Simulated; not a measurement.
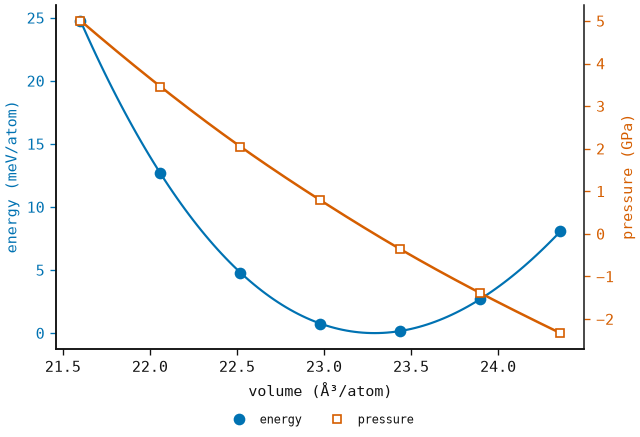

The plot gives the computed energy and pressure against volume for CaS, space group Fm-3m (No. 225).

Cell as given: a = 4.021 Å, b = 4.021 Å, c = 4.021 Å, α = 60.00°, β = 60.00°, γ = 60.00°; 2 atoms.

Calculation: all-electron LAPW DFT, no spin polarisation; energies at scaled volumes of the given cell, shape and fractions fixed, counted from the fit's minimum, third-order Birch-Murnaghan fit. Level: PBE.

```csv
setting,value
k mesh,8×8×8
occupations,Fermi–Dirac
smearing width,0.05 eV
potentials,"all electron LAPW, scalar relativistic"
program settings,basis error eV/atom 0.0005
```

The numbers behind the figure:

| volume (Å³/atom) | energy (meV/atom) | pressure (GPa) |
| --- | --- | --- |
| 21.60 | 24.78 | 5.01 |
| 22.06 | 12.67 | 3.46 |
| 22.52 | 4.80 | 2.05 |
| 22.98 | 0.75 | 0.79 |
| 23.44 | 0.17 | −0.36 |
| 23.90 | 2.71 | −1.39 |
| 24.36 | 8.07 | −2.33 |

The PBE equation of state behind this (2 atoms in its input) took 27 s (wall time) on one thread of Arm Neoverse V1. The host was shared, so the time is rough. The program was a development build.
